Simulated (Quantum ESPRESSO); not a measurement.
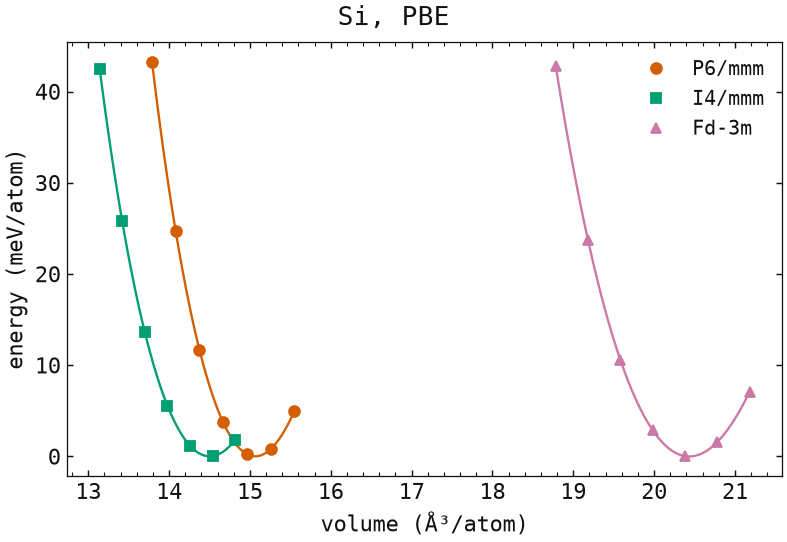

The picture above shows the energy against volume, with one curve for each structure, for Si. Each energy curve has its own zero, so the curves don't rank the structures.

Calculation (Quantum ESPRESSO 7.5): plane-wave DFT, no spin polarisation; energies at scaled volumes of the given cell, shape and fractions fixed, counted from the fit's minimum, third-order Birch-Murnaghan fit. Level: PBE.

Settings that differ: P6/mmm: density cutoff 5990 eV, wave cutoff 748 eV, k mesh 12×12×11, occupations Fermi–Dirac, potentials SSSP-1.3-efficiency-PBE, smearing width 0.05 eV; I4/mmm: density cutoff 5990 eV, wave cutoff 748 eV, k mesh 13×13×13, occupations Fermi–Dirac, potentials SSSP-1.3-efficiency-PBE, smearing width 0.05 eV; Fd-3m: density cutoff 4900 eV, wave cutoff 612 eV, k mesh 10×10×10, occupations fixed, potentials GBRV-1.5-PBE.

Tabulate the plotted points.

P6/mmm:
```tsv
volume (Å³/atom)	energy (meV/atom)
13.79	43.26
14.08	24.69
14.37	11.70
14.67	3.73
14.96	0.25
15.25	0.79
15.55	4.93
```

I4/mmm:
```tsv
volume (Å³/atom)	energy (meV/atom)
13.14	42.52
13.42	25.80
13.70	13.60
13.98	5.51
14.26	1.16
14.54	0.07
14.82	1.78
```

Fd-3m:
```tsv
volume (Å³/atom)	energy (meV/atom)
18.78	42.82
19.18	23.71
19.58	10.60
19.98	2.88
20.38	0.04
20.78	1.58
21.18	7.09
```

Limits of the calculation: the atomic fractions, and in a volume scan the shape, are frozen while scaling, which makes layered, chain and framework solids too stiff.

Wall time of the runs: PBE single point (6 runs), 7.5 to 7.8 s each; PBE equation of state (3 runs), 54 to 80 s each. They ran on one thread of Arm Neoverse V1 or Arm Neoverse V2. Launch command: `OMP_NUM_THREADS=1 pw.x -in pw.in > pw.out`. Each time covers all that its run computed. The hosts were shared with other jobs, which can slow a run.
